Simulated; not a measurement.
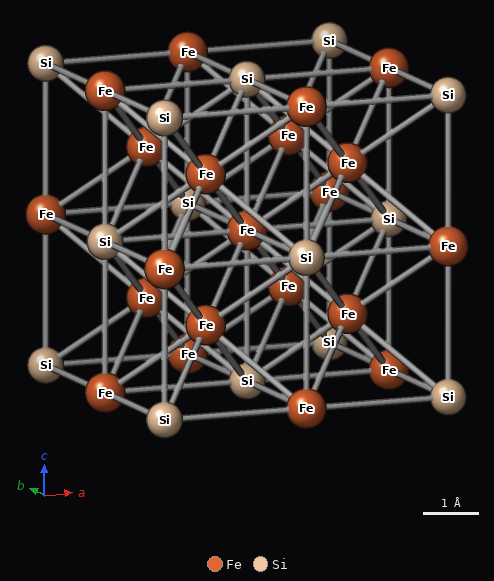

Normal modes of solid Fe₃Si, space group Fm-3m (No. 225), at the zone centre. A ball-and-stick model of the conventional cell (4 times the calculation's cell), seen slightly off an axis. Lengths and directions refer to the drawn axes.

Method: DFT PBE, scalar-relativistic, plane waves, PAW. Settings: plane-wave cutoff 420 eV; k-point mesh 14 × 14 × 14; occupations gaussian; smearing width 0.2 eV; collinear spin.

The frequencies depend somewhat on the k-mesh and the smearing.

Give the spectrum at this point.

Answer. The calculation's cell holds 4 atoms, so there are 9 optical modes, in 3 levels. The optical modes span 2T₁u + T₂g. No level is unstable.

| level | symmetry | frequency (cm⁻¹) | activity |
| --- | --- | --- | --- |
| 1 | T₁u | 256 | infrared-active |
| 2 | T₂g | 261 | Raman-active |
| 3 | T₁u | 331 | infrared-active |

In this calculation the crystal has no gap, so free carriers would screen its infrared response.

The displacement patterns (one member of each degenerate set):

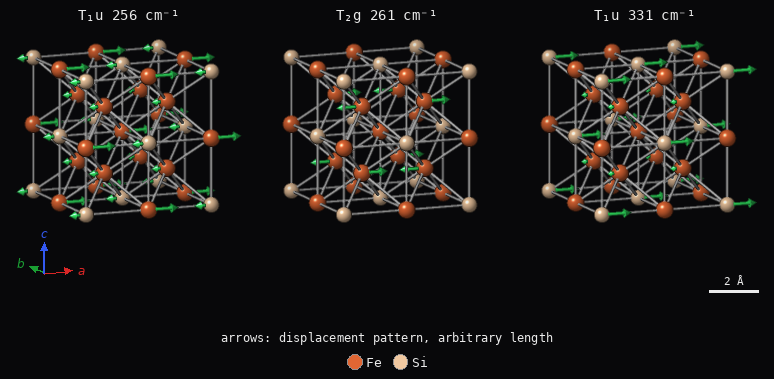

Time and hardware: the PBE phonon run behind this needed 20 min (wall time) on one thread of Intel Xeon at 2.5 GHz (Skylake/Cascade Lake), with a peak memory of 1.6 GiB. Command: `dft run input.yaml --threads 1 --pin off --max-ram 2560MiB --backend cpu --events-out ev --progress --plain --runs-dir out`. The host was shared, so the time is rough. The program was a development build.
